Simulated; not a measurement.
# NbC: trial inputs

Aim: change settings of a sound input for NbC at random, sound and unsound, see how each run ends, and step back from each failure until it runs.

Method: DFT PBE, scalar-relativistic, plane waves, PAW for the reference; the trials change it, as their inputs show.

13 further runs of the same task are left out: 2 for a known fault of the program, 3 that didn't finish, 8 set aside as unsound or not needed.

### 1 The structure to begin with

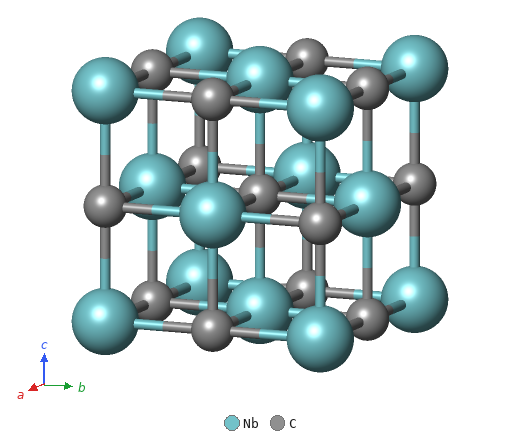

Start, viewed slightly off an axis; niobium teal, carbon grey. Atoms on the faces are drawn again on the opposite ones. The cell drawn here is the conventional one.

As a file:

```
Nb C
1.0
     0.00000    2.25405    2.25405
     2.25405    0.00000    2.25405
     2.25405    2.25405    0.00000
Nb C
1 1
Direct
  0.00000 0.00000 0.00000
  0.50000 0.50000 0.50000
```

The structure comes from the Materials Project (structure only); it is used as listed.

### 2 The reference input

The input, input.yaml:

```yaml
crystal:
  lattice:
    - [0.0, 2.2540454612, 2.2540454612]
    - [2.2540454612, 0.0, 2.2540454612]
    - [2.2540454612, 2.2540454612, 0.0]
  atoms:
    - { symbol: Nb, position: [0.0, 0.0, 0.0] }
    - { symbol: C, position: [0.5, 0.5, 0.5] }
basis:
  ecutwfc: 420
kpoints:
  mp_grid: { grid: [10, 10, 10] }
hamiltonian:
  xc: pbe
scf:
  occupations: { method: gaussian, width: 0.1 }
output:
  forces: true
  stress: true
  eigenvalues: true
```

It was run beforehand and gave: -2402.1607 eV/atom at zero smearing, pressure -4.59 GPa, largest force 0.000 eV/Å, no gap on the mesh, in 6 SCF cycles and 2.2 s.

These settings were drawn at random to show what each does; none of the numbers is a converged property of the crystal. Energies are extrapolated to zero smearing. Many trials also carry a cap on SCF cycles, which stays when other changes are undone.

### 3 Trial 1

input.yaml, as its differences from that of step 2:

```diff
@@ -15,3 +15,5 @@
 scf:
-  occupations: { method: gaussian, width: 0.1 }
+  occupations: { method: gaussian, width: 0.067 }
+  mixing: { beta: 0.25, preconditioner: kerker_dos }
+  max_iter: 93
 output:
```

Started as:

```sh
$ dft run input.yaml --threads 1 --pin off --max-ram 1331MiB --backend cpu --events-out ev --progress --plain --runs-dir out
```

Log, cut to the lines that bear on the results:

```text
[...]
SCF converged after 6 iterations
Free energy (F): -4804.321740 eV
[...]
E sigma→0 (E₀):  -4804.321243 eV
Entropy (-TS):   -0.000994 eV (-0.497 meV/atom)
Fermi energy:    18.141387 eV
[...]
--- Forces (eV/Å), atoms counted from 1 ---
  atom   1  Nb    -0.00000000     0.00000000     0.00000000
  atom   2  C      0.00000000    -0.00000000     0.00000000
[...]
--- Stress (GPa, compression-positive) ---
       -4.587795      -0.000000       0.000000
       -0.000000      -4.587795      -0.000000
       -0.000000       0.000000      -4.587795
  P = ⅓ Tr σ = -4.5878 GPa (-45.878 kbar)
--- Band table (eV; the first three rows and the last of 47) ---
  k-point 0: bands = ["-37.5221", "-13.2603", "-13.2603", "-13.2603", "4.9640", "16.9934", "16.9934", "16.9934", "18.0580", "18.0580", "18.0580", "18.5912", "18.5912"]
[...]
```

It took 2.5 s on 1 thread of an x86-64 CPU, shared host; peak memory 0.29 GiB.

The run converges in 6 SCF iterations on 47 irreducible k-points: energy 0.10 meV per atom above the reference, pressure -4.59 GPa, no gap on the mesh.

### 4 Trial 2

input.yaml, as its differences from that of step 2:

```diff
@@ -9,3 +9,3 @@
 basis:
-  ecutwfc: 420
+  ecutwfc: 160
 kpoints:
@@ -15,3 +15,4 @@
 scf:
-  occupations: { method: gaussian, width: 0.1 }
+  occupations: { method: gaussian }
+  n_extra_bands: 8
 output:
```

Started as:

```sh
$ dft run input.yaml --threads 1 --pin off --max-ram 1331MiB --backend cpu --events-out ev --progress --plain --runs-dir out
```

Log, cut to the lines that bear on the results:

```text
Warning: basis.ecutwfc = 160 eV is below the records' recommended 420 eV, and the density's cutoff is lower with it unless basis.ecutrho_ratio is high enough to keep the records' density cutoff: compare with a run at a higher cutoff
Warning: RAYON_NUM_THREADS=1 ignored (pool sized by the plan → 1); use --threads N
scf.n_extra_bands = 8 over 9 filled bands (N_el = 17.0): the run solves 17 bands
[...]
Pseudopotentials: kind: paw
Pseudopotential: Nb, paw, valence charge 13, recommended cutoff 420 eV (normal), Nb.paw
Pseudopotential: C, paw, valence charge 4, recommended cutoff 420 eV (normal), C.paw
Functional definition: PBE
[...]
Crystal: 2 atoms, lattice volume = 22.904 Å³
Basis set: ecut = 160 eV, 113 PW (Γ), exchange–correlation on 30×30×30 points (8 copies of the dense FFT grid, shifted against one another)
Bands: 17, of which v1, the nominal top of the filled ones, is band 9 counted from 1 (8 counted from 0)
Symmetry: 48 space group operations
Space group: Fm-3m (ITA 225), of the structure as read, at distance tolerance 2.8e-5 Å
k-points: 47 of 1000
[...]
SCF iter   1: F=—  HF=-4793.609977 eV  |F-HF|=—  |Δ(HF+E_count)|=         —  Δρ=1.20e-1  dr2=1.63e0  ethr=1.77e-3  ⟨swp⟩=5.0  Hψ=3781  notcnv=0
[...]
SCF iter   6: F=-4792.830295 eV  HF=-4792.830295 eV  |F-HF|=6.44e-9  |Δ(HF+E_count)|=   1.24e-6  Δρ=1.22e-5  dr2=1.85e-8  ethr=5.88e-10  ⟨swp⟩=6.7  Hψ=3495  notcnv=0
[...]
SCF converged after 6 iterations
Free energy (F): -4792.830295 eV
[...]
E sigma→0 (E₀):  -4792.829764 eV
Entropy (-TS):   -0.001061 eV (-0.531 meV/atom)
Fermi energy:    18.632131 eV
[...]
--- Forces (eV/Å), atoms counted from 1 ---
  atom   1  Nb    -0.00000000     0.00000000    -0.00000000
  atom   2  C      0.00000000    -0.00000000    -0.00000000
[...]
--- Stress (GPa, compression-positive) ---
        8.969025      -0.000000       0.000000
       -0.000000       8.969025      -0.000000
       -0.000000       0.000000       8.969025
  P = ⅓ Tr σ = 8.9690 GPa (89.690 kbar)
--- Band table (eV; the first three rows and the last of 47) ---
  k-point 0: bands = ["-39.6050", "-14.1757", "-14.1757", "-14.1757", "4.7340", "17.2524", "17.2524", "17.2524", "18.7379", "18.7379", "18.7379", "18.7693", "18.7693", "25.3308", "28.6539", "41.0423", "41.0423"]
[...]
```

Run time: 1.5 s. Hardware: 1 thread of an x86-64 CPU, shared host; peak memory 0.27 GiB.

The run converges in 6 SCF iterations on 47 irreducible k-points: energy 5.75 eV per atom above the reference, pressure 8.97 GPa, no gap on the mesh. It warns that the cutoff lies under the recommended one.

### 5 Trial 3

input.yaml, as its differences from that of step 2:

```diff
@@ -9,3 +9,5 @@
 basis:
-  ecutwfc: 420
+  ecutwfc: 320
+  ecutrho_ratio: 6
+  precision: f64
 kpoints:
```

Started as:

```sh
$ dft run input.yaml --threads 1 --pin off --max-ram 1331MiB --backend cpu --events-out ev --progress --plain --runs-dir out
```

Log, cut to the lines that bear on the results:

```text
Warning: basis.ecutwfc = 320 eV is below the records' recommended 420 eV, and the density's cutoff is lower with it unless basis.ecutrho_ratio is high enough to keep the records' density cutoff: compare with a run at a higher cutoff
Warning: RAYON_NUM_THREADS=1 ignored (pool sized by the plan → 1); use --threads N
[...]
Pseudopotentials: kind: paw
Pseudopotential: Nb, paw, valence charge 13, recommended cutoff 420 eV (normal), Nb.paw
Pseudopotential: C, paw, valence charge 4, recommended cutoff 420 eV (normal), C.paw
Functional definition: PBE
[...]
Crystal: 2 atoms, lattice volume = 22.904 Å³
Basis set: ecut = 320 eV, 307 PW (Γ), exchange–correlation on 48×48×48 points (8 copies of the dense FFT grid, shifted against one another)
Bands: 13, of which v1, the nominal top of the filled ones, is band 9 counted from 1 (8 counted from 0)
Symmetry: 48 space group operations
Space group: Fm-3m (ITA 225), of the structure as read, at distance tolerance 2.8e-5 Å
k-points: 47 of 1000
[...]
SCF iter   1: F=—  HF=-4804.240204 eV  |F-HF|=—  |Δ(HF+E_count)|=         —  Δρ=4.98e-3  dr2=4.12e-3  ethr=1.77e-3  ⟨swp⟩=5.0  Hψ=3047  notcnv=0
[...]
SCF iter   6: F=-4804.240227 eV  HF=-4804.240227 eV  |F-HF|=1.26e-10  |Δ(HF+E_count)|=   4.14e-9  Δρ=1.31e-6  dr2=2.09e-10  ethr=2.60e-11  ⟨swp⟩=3.1  Hψ=2064  notcnv=0
[...]
SCF converged after 6 iterations
Free energy (F): -4804.240227 eV
[...]
E sigma→0 (E₀):  -4804.239427 eV
Entropy (-TS):   -0.001598 eV (-0.799 meV/atom)
Fermi energy:    18.180865 eV
[...]
--- Forces (eV/Å), atoms counted from 1 ---
  atom   1  Nb    -0.00000000     0.00000000     0.00000000
  atom   2  C      0.00000000    -0.00000000     0.00000000
[...]
--- Stress (GPa, compression-positive) ---
       -3.957014       0.000000      -0.000000
        0.000000      -3.957014      -0.000000
        0.000000       0.000000      -3.957014
  P = ⅓ Tr σ = -3.9570 GPa (-39.570 kbar)
--- Band table (eV; the first three rows and the last of 47) ---
  k-point 0: bands = ["-37.5223", "-13.2598", "-13.2598", "-13.2598", "4.9527", "16.9959", "16.9959", "16.9959", "18.0675", "18.0675", "18.0675", "18.5958", "18.5958"]
[...]
```

Wall time 1.9 s (1 thread of an x86-64 CPU, shared host); peak memory 0.29 GiB.

The run converges in 6 SCF iterations on 47 irreducible k-points: energy 41.0 meV per atom above the reference, pressure -3.96 GPa, no gap on the mesh. It warns that the cutoff lies under the recommended one.

### 6 Trial 4

input.yaml, as its differences from that of step 2:

```diff
@@ -11,3 +11,3 @@
 kpoints:
-  mp_grid: { grid: [10, 10, 10] }
+  mp_grid: { grid: [4, 4, 4] }
 hamiltonian:
```

Started as:

```sh
$ dft run input.yaml --threads 1 --pin off --max-ram 1331MiB --backend cpu --events-out ev --progress --plain --runs-dir out
```

Log, cut to the lines that bear on the results:

```text
Warning: RAYON_NUM_THREADS=1 ignored (pool sized by the plan → 1); use --threads N
[...]
Pseudopotentials: kind: paw
Pseudopotential: Nb, paw, valence charge 13, recommended cutoff 420 eV (normal), Nb.paw
Pseudopotential: C, paw, valence charge 4, recommended cutoff 420 eV (normal), C.paw
Functional definition: PBE
[...]
Crystal: 2 atoms, lattice volume = 22.904 Å³
Basis set: ecut = 420 eV, 459 PW (Γ), exchange–correlation on 48×48×48 points (8 copies of the dense FFT grid, shifted against one another)
Bands: 13, of which v1, the nominal top of the filled ones, is band 9 counted from 1 (8 counted from 0)
Symmetry: 48 space group operations
Space group: Fm-3m (ITA 225), of the structure as read, at distance tolerance 2.8e-5 Å
k-points: 8 of 64
[...]
SCF iter   1: F=—  HF=-4804.159448 eV  |F-HF|=—  |Δ(HF+E_count)|=         —  Δρ=1.23e-2  dr2=4.90e-2  ethr=1.77e-3  ⟨swp⟩=5.0  Hψ=537  notcnv=0
[...]
SCF iter   6: F=-4804.150057 eV  HF=-4804.150057 eV  |F-HF|=4.15e-9  |Δ(HF+E_count)|=   4.65e-9  Δρ=4.46e-6  dr2=5.15e-9  ethr=2.07e-10  ⟨swp⟩=3.4  Hψ=401  notcnv=0
[...]
SCF converged after 6 iterations
Free energy (F): -4804.150057 eV
[...]
E sigma→0 (E₀):  -4804.145363 eV
Entropy (-TS):   -0.009388 eV (-4.694 meV/atom)
Fermi energy:    18.056535 eV
[...]
--- Forces (eV/Å), atoms counted from 1 ---
  atom   1  Nb    -0.00000000     0.00000000     0.00000000
  atom   2  C      0.00000000     0.00000000     0.00000000
[...]
--- Stress (GPa, compression-positive) ---
       -2.999985       0.000000      -0.000000
        0.000000      -2.999985      -0.000000
        0.000000      -0.000000      -2.999985
  P = ⅓ Tr σ = -3.0000 GPa (-30.000 kbar)
--- Band table (eV; the first three rows and the last of 8) ---
  k-point 0: bands = ["-37.5931", "-13.3256", "-13.3256", "-13.3256", "4.9911", "16.9617", "16.9617", "16.9617", "18.1053", "18.1053", "18.1053", "18.5541", "18.5541"]
[...]
```

It took 1.2 s on 1 thread of an x86-64 CPU, shared host; peak memory 0.28 GiB.

The run converges in 6 SCF iterations on 8 irreducible k-points: energy 88.0 meV per atom above the reference, pressure -3.00 GPa, no gap on the mesh.

### 7 Trial 5

The input, input.yaml:

```yaml
crystal:
  lattice:
    - [0.0, 2.2540454612, 2.2540454612]
    - [2.2540454612, 0.0, 2.2540454612]
    - [2.2540454612, 2.2540454612, 0.0]
  atoms:
    - { symbol: Nb, position: [0.0, 0.0, 0.0] }
    - { symbol: C, position: [0.5, 0.5, 0.5] }
total_charge: -1
basis: {}
kpoints:
  mp_grid: { grid: [4, 4, 4], shift: [0, 0, 0.5] }
hamiltonian:
  xc: pbe
  hubbard: { sites: [{ species: Nb, l: d, u: 7.3, j: 0.69 }] }
scf:
  occupations: { method: cold, width: 0.44 }
  n_extra_bands: 3
  mixing: { beta: 0.078, ndim: 4, preconditioner: kerker }
  eigensolver: { mixed_precision: false }
  max_iter: 65
output:
  forces: true
  stress: true
  eigenvalues: true
```

Started as:

```sh
$ dft run input.yaml --threads 1 --pin off --max-ram 1331MiB --backend cpu --events-out ev --progress --plain --runs-dir out
```

Log, cut to the lines that bear on the results:

```text
Warning: crystal.symmetry: narrowed to the stabiliser of the k-point mesh — unitary ops 48 → 12; excluded 36 operations that carry a point of the 4×4×4 mesh (shift [0, 0, 0.5]) off the mesh (the run samples exactly the mesh kpoints.mp_grid names, as under crystal.symmetry.detect: false, [...]
Warning: RAYON_NUM_THREADS=1 ignored (pool sized by the plan → 1); use --threads N
Nb: projections on atomic orbitals take those of the free atom [Ar 3d10] 4s2 4p6 4d4 5s1, of charge +0.00 (hamiltonian.pseudopotentials.projection_atoms); the dataset's partial waves leave at most 4.9e-6 of an orbital's norm unspanned inside its sphere
C: projections on atomic orbitals take those of the free atom [He] 2s2 2p2, of charge +0.00 (hamiltonian.pseudopotentials.projection_atoms); the dataset's partial waves leave at most 3.7e-9 of an orbital's norm unspanned inside its sphere
scf.n_extra_bands = 3 over 9 filled bands (N_el = 18.0): the run solves 12 bands
[...]
Pseudopotentials: kind: paw
[...]
SCF converged after 10 iterations
Stability not checked: this state was not tested for a lower state beside it, because cold or Methfessel-Paxton smearing, or corrected tetrahedra, fill the levels in a way that the test cannot read (fill_not_monotonic; see scf.lower_state_search)
Free energy (F): -4777.355503 eV
[...]
E sigma→0 (E₀):  -4777.350915 eV
Entropy (-TS):   -0.013762 eV (-6.881 meV/atom)
Fermi energy:    19.412976 eV
[...]
--- DFT+U+J on-site energies (Liechtenstein; fll double counting; per corrected site; eV) ---
  site 0 (l=d): U=7.3000  J=0.6900  Tr N=4.5379  E_int=64.714312  E_dc=56.614141  E_U=8.100171
--- Forces (eV/Å), atoms counted from 1 ---
  atom   1  Nb    -0.00000000     0.00000000     0.00000000
  atom   2  C      0.00000000    -0.00000000    -0.00000000
[...]
--- Stress (GPa, compression-positive) ---
      -35.605424      -2.988751       2.988751
       -2.988751     -35.605424       2.988751
        2.988751       2.988751     -35.605424
  P = ⅓ Tr σ = -35.6054 GPa (-356.054 kbar)
--- Band table (eV; the first three rows and the last of 10) ---
  k-point 0: bands = ["-37.0848", "-13.0500", "-12.8690", "-12.8690", "5.0875", "15.4238", "16.1154", "16.1154", "17.7549", "17.7549", "18.5280", "21.1544"]
[...]
Occupation matrices written to <dir>
```

Run time: 3.3 s. Hardware: 1 thread of an x86-64 CPU, shared host; peak memory 0.28 GiB.

The run converges in 10 SCF iterations on 10 irreducible k-points: pressure -35.61 GPa (with the neutralising background of the charged cell), no gap on the mesh. It warns that the count of filled bands differs between k-points; that the mesh lowers the symmetry. Under a U the state reached may not be the lowest.

[end of part 1 of 2]
